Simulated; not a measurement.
# Geometry relaxation, with input and output: MgO (part 1 of 2)

The run: geometry relaxation of MgO (Ibam, 16 atoms in the cell). Method and program: DFT, r2SCAN, plane waves, PAW, no spin polarisation.

The structure derives from a Materials Project entry. The geometry comes from this level: PBE.

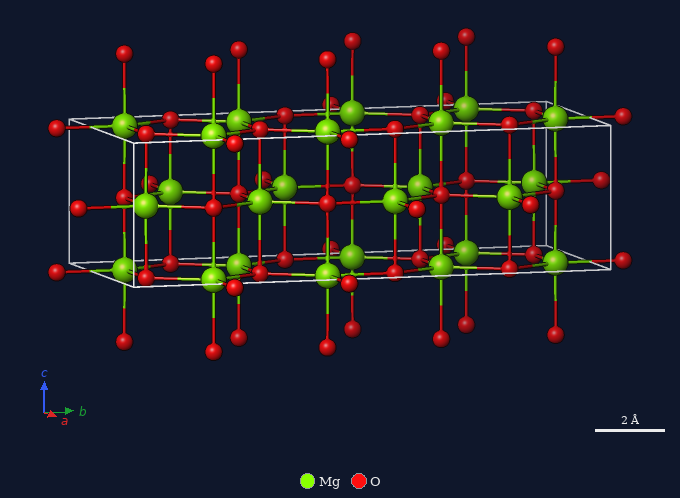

Fig. 1: The starting structure (ball-and-stick view of the cell 2 times as large as that of the calculation, set on its symmetry axes, seen slightly off an axis; bonded neighbours outside the cell are drawn too). An atom can appear more than once, as a periodic image. Near neighbours in the periodic cell (some may lie outside the picture): Mg has 5 O at 2.01 to 2.10 Å; O has 5 Mg at 2.01 to 2.10 Å.

**Results in brief**

| quantity | value |
| --- | --- |
| outcome | converged |
| space group (tolerance 0.01 Å) | Ibam (72) |
| electrons treated | 128 |
| free energy | −19984.9926 eV |
| Fermi energy | 7.198 eV |
| gap on the k-point mesh | 3.75 eV |
| pressure | 0.00 GPa |
| final volume | 183.41 Å³ |
| largest force (length of the vector) at the end | 0.003 eV/Å |
| final cell | a = 8.097 Å, b = 8.097 Å, c = 8.097 Å, α = 135.57°, β = 54.40°, γ = 150.23° |
| hardware | 1 × NVIDIA H100 80GB HBM3, 2 threads of AMD EPYC (Zen 3), 1656 GiB of memory available, shared host |
| wall time | 34 s (CPU time 31 s) |
| peak memory | 1.3 GiB |

**The input**
```yaml
crystal:
  lattice:
    - [-3.1069003637, 7.2552590795, 2.1043806195]
    - [3.1069003637, -7.2552590795, 2.1043806195]
    - [3.1069003637, 7.2552590795, -2.1043806195]
  atoms:
    - { symbol: Mg, position: [0.9291409132, 0.6651155148, 0.594256428] }
    - { symbol: Mg, position: [0.0708590868, 0.3348844852, 0.405743572] }
    - { symbol: Mg, position: [0.5708590868, 0.1651155148, 0.7359746016] }
    - { symbol: Mg, position: [0.4291409132, 0.8348844852, 0.2640253984] }
    - { symbol: Mg, position: [0.310188601, 0.3362828585, 0.6464714595] }
    - { symbol: Mg, position: [0.689811399, 0.6637171415, 0.3535285405] }
    - { symbol: Mg, position: [0.189811399, 0.8362828585, 0.0260942575] }
    - { symbol: Mg, position: [0.810188601, 0.1637171415, 0.9739057425] }
    - { symbol: O, position: [0.8100133008, 0.8358108343, 0.6458241351] }
    - { symbol: O, position: [0.1899866992, 0.1641891657, 0.3541758649] }
    - { symbol: O, position: [0.6899866992, 0.3358108343, 0.0257975335] }
    - { symbol: O, position: [0.3100133008, 0.6641891657, 0.9742024665] }
    - { symbol: O, position: [0.429174928, 0.1697012715, 0.5988761996] }
    - { symbol: O, position: [0.570825072, 0.8302987285, 0.4011238004] }
    - { symbol: O, position: [0.070825072, 0.6697012715, 0.7405263435] }
    - { symbol: O, position: [0.929174928, 0.3302987285, 0.2594736565] }
kpoints:
  mp_grid: { grid: [6, 6, 6] }
hamiltonian:
  xc: r2scan
scf:
  occupations: { method: fermi_dirac, width: 0.02 }
relax:
  f_tol: 0.005
  cell: {}
```

**What the program printed**
```
basis.fft_grid_basis auto: the FFT boxes are laid along the combinations [[1, 1, 0], [0, 1, 1], [0, 0, 1]] of the cell's own vectors, 4.209, 6.214 and 8.168 Å long. The dense box has 32×48×60 points. Along the cell's own vectors, as sized, it would have 60×60×60, 2.34 times as many. Of the 8 symmetry operations that the crystal satisfies within crystal.symmetry.tolerance (time reversal apart; of a slab, those that keep its plane) the dense box along the cell's own vectors carries 8, and the one as laid loses 6 of those. basis.fft_grid_basis: typed keeps the cell's own vectors: state it where this run's energies or levels are differenced outside the engine with another run's, or held beside a run that keeps those vectors.
Engine: dft, x86_64-unknown-linux-gnu
Pseudopotentials: kind: paw
Pseudopotential: Mg, paw, valence charge 10, recommended cutoff 500 eV (meta_gga), Mg.paw
Pseudopotential: O, paw, valence charge 6, recommended cutoff 500 eV (meta_gga), O.paw
Functional definition: r2SCAN
  parameter k0 = 0.174
  parameter k1 = 0.065
  parameter a1 = 4.9479
  exchange = r2scan_x(k0 = k0, k1 = k1, a1 = a1)
  correlation = r2scan_c
Crystal: 16 atoms, lattice volume = 189.742 Å³
Basis set: ecut = 500 eV, 4827 PW (Γ), FFT grids on a1+a2, a2+a3, a3, exchange–correlation on 128×192×240 points (64 copies of the dense FFT grid, shifted against one another)
Bands: 80, of which v1, the nominal top of the filled ones, is band 64 counted from 1 (63 counted from 0)
Symmetry: 8 space group operations
Space group: Ibam (ITA 72), of the structure as read, at distance tolerance 5.7e-5 Å
k-points: 46 of 216
Non-local potential: Mg, projectors of the file, l = 0: 3, l = 1: 2, l = 2: 1
Non-local potential: O, projectors of the file, l = 0: 2, l = 1: 2, l = 2: 1
PAW form: soft (Blöchl's): semilocal exchange-correlation on the pseudo side does not see the compensation charge
PAW frozen core: Mg, regenerated for the run's functional (the file was generated under x = pbe(κ = 0.804, μ = 0.2195149727645171), c = pbe(β = 0.06672455060314922))
PAW frozen core: O, regenerated for the run's functional (the file was generated under x = pbe(κ = 0.804, μ = 0.2195149727645171), c = pbe(β = 0.06672455060314922))
PAW one-centre angular grid: Mg, 302 points (default); XC on 224 Gauss nodes
PAW one-centre angular grid: O, 302 points (default); XC on 160 Gauss nodes
Initial density: superposition of atomic densities (neutral atoms: chi_scale 0, normalization atom), corrected by the library's trained network
Initial wavefunctions: pseudopotential atomic-orbital guess
Functional: x = r2scan, c = r2scan; τ floored in thin density (d = 2e-4 eV/Å³)
SCF iter   1: F=—  HF=-19984.350063 eV  |F-HF|=—  |Δ(HF+E_count)|=         —  Δρ=9.05e-3  dr2=9.60e-2  dr2_τ=5.23e-1  ethr=1.77e-3  ⟨swp⟩=6.6  Hψ=14544  notcnv=0  defer=151
preconditioner: auto → Resta (q_TF=auto, 2.555 Å⁻¹)  ε∞=2.9  [insulator: Δε(μ)=3.702 eV  Ē_g=15.675 eV  σ=0.020 eV  W_gap=1.00  n_scr=58 (ndim 8)  ℏωp=21.6 eV  f_vac=0.114  D(μ)=0.00/eV (n_scr^D=0)  ε∞_Penn≈2.9]
SCF iter   2: F=—  HF=-19984.911240 eV  |F-HF|=—  |Δ(HF+E_count)|=   5.61e-1  Δρ=4.74e-3  dr2=2.66e-2  dr2_τ=1.63e-3  ethr=7.50e-5  ⟨swp⟩=3.0  Hψ=7774  notcnv=0  defer=437
SCF iter   3: F=—  HF=-19984.910997 eV  |F-HF|=—  |Δ(HF+E_count)|=   2.43e-4  Δρ=1.35e-3  dr2=1.43e-3  dr2_τ=2.04e-4  ethr=2.08e-5  ⟨swp⟩=3.0  Hψ=6486  notcnv=0  defer=161
automatic band count: iteration 3 solves 74 bands in place of 80: the levels show a gap, and the empty bands left out lie too high to hold charge; the band table lists the bands solved (type scf.n_extra_bands for more)
SCF iter   4: F=—  HF=-19984.911385 eV  |F-HF|=—  |Δ(HF+E_count)|=   3.88e-4  Δρ=5.48e-4  dr2=5.99e-4  dr2_τ=7.19e-5  ethr=1.11e-6  ⟨swp⟩=2.0  Hψ=5012  notcnv=0  defer=161
SCF iter   5: F=—  HF=-19984.910996 eV  |F-HF|=—  |Δ(HF+E_count)|=   3.90e-4  Δρ=1.06e-4  dr2=2.20e-5  dr2_τ=1.69e-6  ethr=4.68e-7  ⟨swp⟩=2.0  Hψ=4682  notcnv=0  defer=161
SCF iter   6: F=—  HF=-19984.911459 eV  |F-HF|=—  |Δ(HF+E_count)|=   4.63e-4  Δρ=4.12e-5  dr2=3.06e-6  dr2_τ=1.79e-7  ethr=1.72e-8  ⟨swp⟩=2.0  Hψ=4713  notcnv=0  defer=161
SCF iter   7: F=—  HF=-19984.911459 eV  |F-HF|=—  |Δ(HF+E_count)|=   2.81e-7  Δρ=1.88e-5  dr2=6.25e-7  dr2_τ=5.37e-8  ethr=2.39e-9  ⟨swp⟩=2.0  Hψ=4650  notcnv=0  defer=161
SCF iter   8: F=-19984.911459 eV  HF=-19984.911459 eV  |F-HF|=5.56e-9  |Δ(HF+E_count)|=   5.72e-8  Δρ=4.59e-6  dr2=4.51e-8  dr2_τ=2.88e-9  ethr=7.81e-11  ⟨swp⟩=2.8  Hψ=11336  notcnv=0
SCF 1 converged in 8 iterations: F = -19984.911459 eV  dr2 = 4.51e-8
  greatest PAW one-centre occupation: 1.000 electrons in one spin orbital (limit 2), on the Mg atom at site 7 (counted from 0), in its partial waves of l = 0
relax step   1: F+E_penalty+E_count = -19984.91145906 eV  Δ(F+E_penalty+E_count) = +0.000e0 eV  max|allowed force component| = 8.398e-2 eV/Å  Δτ_max = 0.0000 Å  P = -4.056 GPa  Ω = 189.742 Å³  (8 SCF iters, dr2 threshold 1.00e-7 eV, accepted)
Crystal: 16 atoms, lattice volume = 186.899 Å³
Basis set: ecut = 500 eV, 4759 PW (Γ), FFT grids on a1+a2, a2+a3, a3, exchange–correlation on 128×192×240 points (64 copies of the dense FFT grid, shifted against one another)
Initial density: handed on by an earlier stage of this run
Initial wavefunctions: those handed on with the density
iter 1 solved again at ethr=3.71e-6 eV; its pass at ethr=3.10e-3 eV (dr2=4.75e-3 eV) is discarded
SCF iter   1: F=—  HF=-19984.962359 eV  |F-HF|=—  |Δ(HF+E_count)|=         —  Δρ=1.51e-3  dr2=4.89e-3  dr2_τ=1.20e-2  ethr=3.71e-6  ⟨swp⟩=3.0  Hψ=13739  notcnv=0
automatic band count: iteration 1 solves 74 bands in place of 80: the levels show a gap, and the empty bands left out lie too high to hold charge; the band table lists the bands solved (type scf.n_extra_bands for more)
preconditioner: auto → Resta (q_TF=auto, 2.561 Å⁻¹)  ε∞=3.3  [insulator: Δε(μ)=3.708 eV  Ē_g=14.304 eV  σ=0.020 eV  W_gap=1.00  n_scr=50 (ndim 8)  ℏωp=21.7 eV  f_vac=0.115  D(μ)=0.00/eV (n_scr^D=0)  ε∞_Penn≈3.3]
SCF iter   2: F=—  HF=-19984.968594 eV  |F-HF|=—  |Δ(HF+E_count)|=   6.23e-3  Δρ=5.88e-4  dr2=1.01e-3  dr2_τ=7.69e-5  ethr=3.71e-6  ⟨swp⟩=2.0  Hψ=5338  notcnv=0
SCF iter   3: F=—  HF=-19984.969019 eV  |F-HF|=—  |Δ(HF+E_count)|=   4.25e-4  Δρ=2.48e-4  dr2=2.25e-4  dr2_τ=7.13e-6  ethr=7.87e-7  ⟨swp⟩=1.6  Hψ=4959  notcnv=0
SCF iter   4: F=—  HF=-19984.969016 eV  |F-HF|=—  |Δ(HF+E_count)|=   2.15e-6  Δρ=5.82e-5  dr2=8.75e-6  dr2_τ=4.58e-7  ethr=1.76e-7  ⟨swp⟩=2.4  Hψ=4558  notcnv=0
SCF iter   5: F=-19984.969019 eV  HF=-19984.969019 eV  |F-HF|=1.84e-7  |Δ(HF+E_count)|=   2.29e-6  Δρ=2.57e-5  dr2=1.14e-6  dr2_τ=1.16e-7  ethr=1.25e-9  ⟨swp⟩=4.0  Hψ=10948  notcnv=0
SCF 2 converged in 5 iterations: F = -19984.969019 eV  dr2 = 1.14e-6
relax step   2: F+E_penalty+E_count = -19984.96901855 eV  Δ(F+E_penalty+E_count) = -5.756e-2 eV  max|allowed force component| = 2.990e-2 eV/Å  Δτ_max = 0.0026 Å  P = -2.297 GPa  Ω = 186.899 Å³  energy of the carried Pulay correction = +1.152e-3 eV  (5 SCF iters, dr2 threshold 1.60e-6 eV, accepted)
Crystal: 16 atoms, lattice volume = 183.264 Å³
Basis set: ecut = 500 eV, 4671 PW (Γ), FFT grids on a1+a2, a2+a3, a3, exchange–correlation on 128×192×240 points (64 copies of the dense FFT grid, shifted against one another)
iter 1 solved again at ethr=6.72e-6 eV; its pass at ethr=3.10e-3 eV (dr2=8.60e-3 eV) is discarded
SCF iter   1: F=—  HF=-19984.985044 eV  |F-HF|=—  |Δ(HF+E_count)|=         —  Δρ=2.01e-3  dr2=8.53e-3  dr2_τ=2.11e-2  ethr=6.72e-6  ⟨swp⟩=2.9  Hψ=13199  notcnv=0
automatic band count: iteration 1 solves 74 bands in place of 80: the levels show a gap, and the empty bands left out lie too high to hold charge; the band table lists the bands solved (type scf.n_extra_bands for more)
preconditioner: auto → Resta (q_TF=auto, 2.570 Å⁻¹)  ε∞=3.3  [insulator: Δε(μ)=3.796 eV  Ē_g=14.463 eV  σ=0.020 eV  W_gap=1.00  n_scr=50 (ndim 8)  ℏωp=21.9 eV  f_vac=0.111  D(μ)=0.00/eV (n_scr^D=0)  ε∞_Penn≈3.3]
SCF iter   2: F=—  HF=-19984.994865 eV  |F-HF|=—  |Δ(HF+E_count)|=   9.82e-3  Δρ=7.56e-4  dr2=1.66e-3  dr2_τ=1.34e-4  ethr=6.66e-6  ⟨swp⟩=2.3  Hψ=5351  notcnv=0
SCF iter   3: F=—  HF=-19984.995068 eV  |F-HF|=—  |Δ(HF+E_count)|=   2.03e-4  Δρ=3.29e-4  dr2=3.76e-4  dr2_τ=1.19e-5  ethr=1.30e-6  ⟨swp⟩=2.8  Hψ=6019  notcnv=0
SCF iter   4: F=—  HF=-19984.995324 eV  |F-HF|=—  |Δ(HF+E_count)|=   2.56e-4  Δρ=7.96e-5  dr2=1.48e-5  dr2_τ=9.69e-7  ethr=2.94e-7  ⟨swp⟩=2.1  Hψ=4361  notcnv=0
SCF iter   5: F=—  HF=-19984.995327 eV  |F-HF|=—  |Δ(HF+E_count)|=   3.30e-6  Δρ=4.29e-5  dr2=2.90e-6  dr2_τ=3.61e-7  ethr=1.16e-8  ⟨swp⟩=2.0  Hψ=4853  notcnv=0
SCF iter   6: F=-19984.995327 eV  HF=-19984.995327 eV  |F-HF|=1.91e-7  |Δ(HF+E_count)|=   2.06e-7  Δρ=1.88e-5  dr2=5.23e-7  dr2_τ=7.03e-8  ethr=1.25e-9  ⟨swp⟩=4.0  Hψ=10948  notcnv=0
SCF 3 converged in 6 iterations: F = -19984.995327 eV  dr2 = 5.23e-7
relax step   3: F+E_penalty+E_count = -19984.99532703 eV  Δ(F+E_penalty+E_count) = -2.631e-2 eV  max|allowed force component| = 1.119e-2 eV/Å  Δτ_max = 0.0025 Å  P = +0.142 GPa  Ω = 183.264 Å³  energy of the carried Pulay correction = +2.651e-3 eV  (6 SCF iters, dr2 threshold 1.60e-6 eV, accepted)
Crystal: 16 atoms, lattice volume = 183.442 Å³
Basis set: ecut = 500 eV, 4679 PW (Γ), FFT grids on a1+a2, a2+a3, a3, exchange–correlation on 128×192×240 points (64 copies of the dense FFT grid, shifted against one another)
iter 1 solved again at ethr=3.31e-8 eV; its pass at ethr=3.10e-3 eV (dr2=4.24e-5 eV) is discarded
SCF iter   1: F=—  HF=-19984.995383 eV  |F-HF|=—  |Δ(HF+E_count)|=         —  Δρ=1.52e-4  dr2=3.70e-5  dr2_τ=2.14e-4  ethr=3.31e-8  ⟨swp⟩=2.1  Hψ=13017  notcnv=0
automatic band count: iteration 1 solves 74 bands in place of 80: the levels show a gap, and the empty bands left out lie too high to hold charge; the band table lists the bands solved (type scf.n_extra_bands for more)
preconditioner: auto → Resta (q_TF=auto, 2.569 Å⁻¹)  ε∞=3.3  [insulator: Δε(μ)=3.745 eV  Ē_g=14.411 eV  σ=0.020 eV  W_gap=1.00  n_scr=50 (ndim 8)  ℏωp=21.9 eV  f_vac=0.117  D(μ)=0.00/eV (n_scr^D=0)  ε∞_Penn≈3.3]
SCF iter   2: F=—  HF=-19984.995408 eV  |F-HF|=—  |Δ(HF+E_count)|=   2.42e-5  Δρ=7.06e-5  dr2=8.36e-6  dr2_τ=7.00e-7  ethr=2.89e-8  ⟨swp⟩=2.0  Hψ=4876  notcnv=0
SCF iter   3: F=—  HF=-19984.995408 eV  |F-HF|=—  |Δ(HF+E_count)|=   6.78e-7  Δρ=2.21e-5  dr2=1.09e-6  dr2_τ=9.75e-8  ethr=6.53e-9  ⟨swp⟩=2.9  Hψ=6617  notcnv=0
SCF iter   4: F=—  HF=-19984.995409 eV  |F-HF|=—  |Δ(HF+E_count)|=   1.88e-7  Δρ=7.63e-6  dr2=1.01e-7  dr2_τ=1.08e-8  ethr=8.49e-10  ⟨swp⟩=2.0  Hψ=4655  notcnv=0
SCF iter   5: F=-19984.995409 eV  HF=-19984.995409 eV  |F-HF|=6.22e-9  |Δ(HF+E_count)|=   6.39e-9  Δρ=3.42e-6  dr2=2.16e-8  dr2_τ=2.42e-9  ethr=7.29e-11  ⟨swp⟩=4.0  Hψ=10933  notcnv=0
SCF 4 converged in 5 iterations: F = -19984.995409 eV  dr2 = 2.16e-8
relax step   4: F+E_penalty+E_count = -19984.99540852 eV  Δ(F+E_penalty+E_count) = -8.148e-5 eV  max|allowed force component| = 4.964e-3 eV/Å  Δτ_max = 0.0008 Å  P = +0.006 GPa  Ω = 183.442 Å³  energy of the carried Pulay correction = +2.577e-3 eV  (5 SCF iters, dr2 threshold 9.34e-8 eV, accepted)
Basis set: ecut = 500 eV, 4679 PW (Γ), FFT grids on a1+a2, a2+a3, a3, exchange–correlation on 128×180×240 points (64 copies of the dense FFT grid, shifted against one another)
Initial wavefunctions: pseudopotential atomic-orbital guess (no wavefunctions were taken with the density)
iter 1 solved again at ethr=7.66e-9 eV; its pass at ethr=3.10e-3 eV (dr2=9.81e-6 eV) is discarded
SCF iter   1: F=—  HF=-19984.992320 eV  |F-HF|=—  |Δ(HF+E_count)|=         —  Δρ=8.38e-5  dr2=1.22e-6  dr2_τ=5.43e-6  ethr=7.66e-9  ⟨swp⟩=5.2  Hψ=28320  notcnv=0
preconditioner: auto → Resta (q_TF=auto, 2.569 Å⁻¹)  ε∞=2.9  [insulator: Δε(μ)=3.747 eV  Ē_g=15.819 eV  σ=0.020 eV  W_gap=1.00  n_scr=50 (ndim 8)  ℏωp=21.9 eV  f_vac=0.117  D(μ)=0.00/eV (n_scr^D=0)  ε∞_Penn≈2.9]
SCF iter   2: F=—  HF=-19984.992532 eV  |F-HF|=—  |Δ(HF+E_count)|=   2.11e-4  Δρ=4.34e-5  dr2=3.55e-7  dr2_τ=4.17e-7  ethr=9.56e-10  ⟨swp⟩=2.0  Hψ=5123  notcnv=0
SCF iter   3: F=—  HF=-19984.992532 eV  |F-HF|=—  |Δ(HF+E_count)|=   8.90e-7  Δρ=8.27e-6  dr2=5.03e-8  dr2_τ=1.64e-8  ethr=2.78e-10  ⟨swp⟩=2.0  Hψ=5152  notcnv=0
SCF iter   4: F=—  HF=-19984.992532 eV  |F-HF|=—  |Δ(HF+E_count)|=   2.38e-9  Δρ=8.91e-7  dr2=6.42e-10  dr2_τ=1.43e-10  ethr=3.93e-11  ⟨swp⟩=2.0  Hψ=5042  notcnv=0
SCF iter   5: F=-19984.992532 eV  HF=-19984.992532 eV  |F-HF|=6.18e-11  |Δ(HF+E_count)|=  9.20e-10  Δρ=2.16e-7  dr2=9.04e-11  dr2_τ=9.13e-12  ethr=1.00e-12  ⟨swp⟩=6.3  Hψ=13407  notcnv=0
SCF 5 converged in 5 iterations: F = -19984.992532 eV  dr2 = 9.04e-11
relax step   5: F+E_penalty+E_count = -19984.99253249 eV  Δ(F+E_penalty+E_count) = +2.876e-3 eV  max|allowed force component| = 5.046e-3 eV/Å  Δτ_max = 0.0000 Å  P = +0.023 GPa  Ω = 183.442 Å³  stress off target by 5.62e-2 GPa  SCF on the basis re-selected at this cell (its energy is not comparable with the rows above)  (5 SCF iters)
basis re-selected at this cell: Δ(F+E_penalty+E_count) = +2.876e-3 eV, ΔP = +0.017 GPa vs the last step (what re-selecting the basis moved, of the pressure what is left beyond the Pulay correction that the steps carried, after the strain that the cell walked since its last selection, with what the two solves' SCF thresholds leave and, on support functions, any second-order correction that the steps lacked; it is no measure of the basis error at this ecutwfc). The dense FFT grid was sized anew with the basis: this SCF ran on 32×45×60 points, the steps before it on 32×48×60, so part of this shift can come from that change (see relax.cell in the input reference). This SCF's stress stands 5.62e-2 GPa from its target on what of the cell is left free (relax.cell.stress_tol is 5.00e-2 GPa) and its largest allowed force component is 5.05e-3 eV/Å (relax.f_tol is 5.00e-3 eV/Å): not within both, so this SCF does not close the relaxation
Crystal: 16 atoms, lattice volume = 183.413 Å³
iter 1 solved again at ethr=1.18e-7 eV; its pass at ethr=3.10e-3 eV (dr2=1.51e-4 eV) is discarded
SCF iter   1: F=—  HF=-19984.991979 eV  |F-HF|=—  |Δ(HF+E_count)|=         —  Δρ=3.60e-4  dr2=1.39e-4  dr2_τ=1.30e-3  ethr=1.18e-7  ⟨swp⟩=2.8  Hψ=13120  notcnv=0
automatic band count: iteration 1 solves 74 bands in place of 80: the levels show a gap, and the empty bands left out lie too high to hold charge; the band table lists the bands solved (type scf.n_extra_bands for more)
preconditioner: auto → Resta (q_TF=auto, 2.570 Å⁻¹)  ε∞=3.3  [insulator: Δε(μ)=3.748 eV  Ē_g=14.412 eV  σ=0.020 eV  W_gap=1.00  n_scr=50 (ndim 8)  ℏωp=21.9 eV  f_vac=0.117  D(μ)=0.00/eV (n_scr^D=0)  ε∞_Penn≈3.3]
SCF iter   2: F=—  HF=-19984.992220 eV  |F-HF|=—  |Δ(HF+E_count)|=   2.40e-4  Δρ=1.98e-4  dr2=4.93e-5  dr2_τ=3.32e-6  ethr=1.08e-7  ⟨swp⟩=2.0  Hψ=5041  notcnv=0
SCF iter   3: F=—  HF=-19984.991998 eV  |F-HF|=—  |Δ(HF+E_count)|=   2.22e-4  Δρ=4.23e-5  dr2=1.69e-6  dr2_τ=4.31e-7  ethr=3.85e-8  ⟨swp⟩=2.0  Hψ=6347  notcnv=0
SCF iter   4: F=—  HF=-19984.992631 eV  |F-HF|=—  |Δ(HF+E_count)|=   6.34e-4  Δρ=2.01e-5  dr2=3.49e-7  dr2_τ=3.26e-8  ethr=1.32e-9  ⟨swp⟩=2.0  Hψ=4796  notcnv=0
SCF iter   5: F=—  HF=-19984.992632 eV  |F-HF|=—  |Δ(HF+E_count)|=   4.24e-7  Δρ=8.82e-6  dr2=9.45e-8  dr2_τ=1.39e-8  ethr=2.72e-10  ⟨swp⟩=2.0  Hψ=4876  notcnv=0
SCF iter   6: F=-19984.992632 eV  HF=-19984.992632 eV  |F-HF|=1.96e-10  |Δ(HF+E_count)|=   3.20e-8  Δρ=1.73e-6  dr2=3.00e-9  dr2_τ=2.16e-10  ethr=6.18e-12  ⟨swp⟩=3.0  Hψ=13976  notcnv=0
SCF 6 converged in 6 iterations: F = -19984.992632 eV  dr2 = 3.00e-9
relax step   6: F+E_penalty+E_count = -19984.99263169 eV  Δ(F+E_penalty+E_count) = -9.920e-5 eV  max|allowed force component| = 2.599e-3 eV/Å  Δτ_max = 0.0020 Å  P = +0.001 GPa  Ω = 183.413 Å³  energy of the carried Pulay correction = +1.087e-5 eV  (6 SCF iters, dr2 threshold 7.91e-9 eV, accepted)
iter 1 solved again at ethr=6.45e-9 eV; its pass at ethr=3.10e-3 eV (dr2=8.25e-6 eV) is discarded
SCF iter   1: F=—  HF=-19984.992411 eV  |F-HF|=—  |Δ(HF+E_count)|=         —  Δρ=8.31e-6  dr2=6.56e-9  dr2_τ=1.53e-8  ethr=6.45e-9  ⟨swp⟩=5.2  Hψ=28411  notcnv=0
preconditioner: auto → Resta (q_TF=auto, 2.570 Å⁻¹)  ε∞=2.9  [insulator: Δε(μ)=3.748 eV  Ē_g=15.819 eV  σ=0.020 eV  W_gap=1.00  n_scr=50 (ndim 8)  ℏωp=21.9 eV  f_vac=0.116  D(μ)=0.00/eV (n_scr^D=0)  ε∞_Penn≈2.9]
SCF iter   2: F=—  HF=-19984.992601 eV  |F-HF|=—  |Δ(HF+E_count)|=   1.90e-4  Δρ=4.20e-6  dr2=1.66e-9  dr2_τ=1.14e-8  ethr=5.12e-12  ⟨swp⟩=2.3  Hψ=6583  notcnv=0
SCF iter   3: F=-19984.992601 eV  HF=-19984.992601 eV  |F-HF|=3.64e-11  |Δ(HF+E_count)|=   4.18e-8  Δρ=2.96e-7  dr2=9.42e-11  dr2_τ=2.60e-11  ethr=1.00e-12  ⟨swp⟩=5.8  Hψ=17055  notcnv=0
SCF 7 converged in 3 iterations: F = -19984.992601 eV  dr2 = 9.42e-11
relax step   7: F+E_penalty+E_count = -19984.99260057 eV  Δ(F+E_penalty+E_count) = +3.112e-5 eV  max|allowed force component| = 2.615e-3 eV/Å  Δτ_max = 0.0000 Å  P = +0.001 GPa  Ω = 183.413 Å³  stress off target by 2.86e-3 GPa  SCF on the basis re-selected at this cell (its energy is not comparable with the rows above)  (3 SCF iters)
```

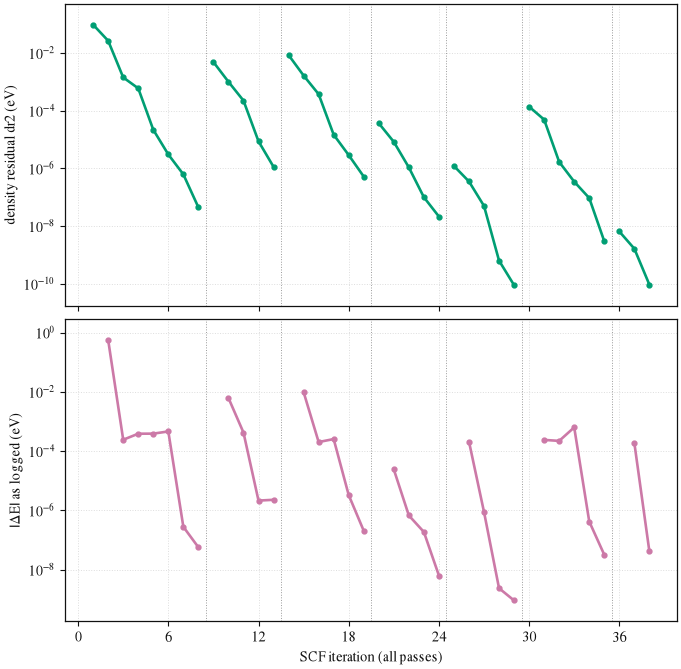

Fig. 2: Convergence of the self-consistent field: density residual dr2 and size of the energy change against the SCF iteration. The dotted lines part the SCF passes of the relaxation: geometry steps, rejected trials and re-solves on a re-selected basis. The 7 passes take 3 to 8 iterations each, 38 in all.
